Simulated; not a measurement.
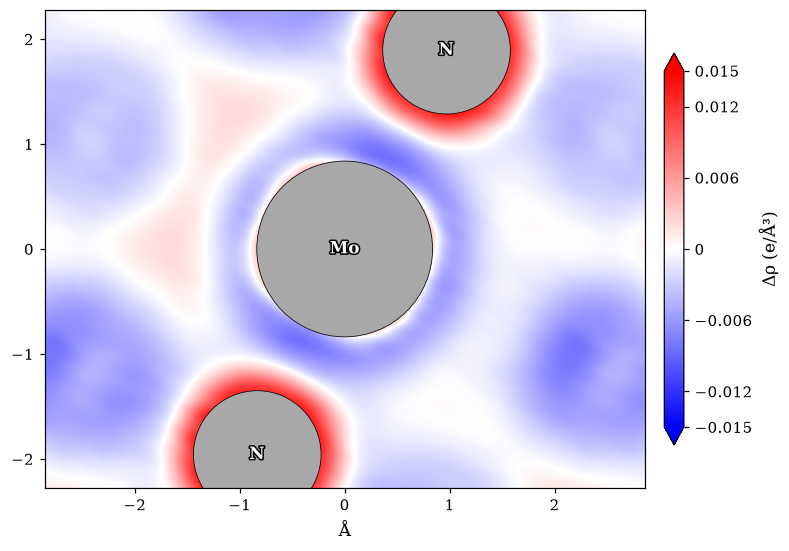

Mo₂N. Difference of the valence pseudo-densities of two functionals at the same geometry, on the (100) plane of the calculation cell: PBE less LDA.

Both computed with an electronic-structure code (plane waves, PAW), on the same k-point mesh. Grey discs cover the atomic cores.

```
CELL_PARAMETERS angstrom
-2.12672 2.12672 4.01470
2.12672 -2.12672 4.01470
2.12672 2.12672 -4.01470
ATOMIC_POSITIONS crystal
Mo 0.26068 0.26068 0.00000
Mo 0.01068 0.51068 0.50000
Mo 0.48932 0.98932 0.50000
Mo 0.73932 0.73932 0.00000
N 0.00000 0.00000 0.00000
N 0.75000 0.25000 0.50000
```

**Where does the change of functional move the electrons?**

Against LDA, PBE gives less density around Mo (−0.005 e/Å³ on average at 1.1 Å from the nucleus) and more density around N (+0.006 e/Å³ on average at 0.8 Å from the nucleus).

Wall time of the runs with 6 atoms in the input: LDA single point, 1.9 min on one thread (processor not recorded); PBE cell relaxation, 4.3 min on one thread of Arm Neoverse V1. Each time covers all that its run computed. Some hosts were shared, and the program was a development build.
